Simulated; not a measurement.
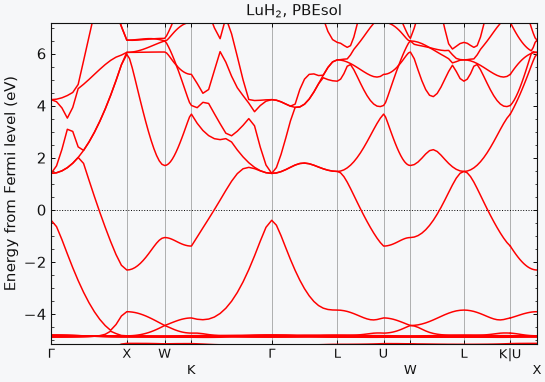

Band structure. Energies are counted from the Fermi level.

Which Bravais lattice do the labels of the path belong to?

A face-centred cubic lattice: the path Γ–X–W–K–Γ–L–U–W–L–K|U–X runs through the special points of its Brillouin zone.

Calculation on fluorite-type LuH2, space group Fm-3m (No. 225), 3 atoms in the primitive cell; cubic a = 5.033 Å.

Computed with an electronic-structure code: PBEsol, built-in PAW, no spin polarisation, no spin-orbit coupling, 9×9×9 k mesh, 420 eV cutoff, Fermi-Dirac smearing of 0.05 eV.

Is there a gap at the Fermi level?

A metal: 1 band crosses the Fermi level along this path.

On which lines of the path do bands cross the Fermi level?

Bands cross the Fermi level on Γ–X, K–Γ, L–U, W–L and L–K, and not on X–W, W–K, Γ–L, U–W and U–X.

Spin-orbit coupling is left out, which matters for Lu. The PAW data sets were made with another functional. Semilocal functionals put the filled 4f levels of Lu too high. The cell is at −4 GPa in this functional.

Run time: the PBEsol band structure behind this (3 atoms in its input) took 1.5 s of wall time on 2 threads of Intel Xeon Platinum 8488C (Sapphire Rapids), with a peak memory of 0.38 GiB. The host was shared, so the time is rough. The program was a development build.
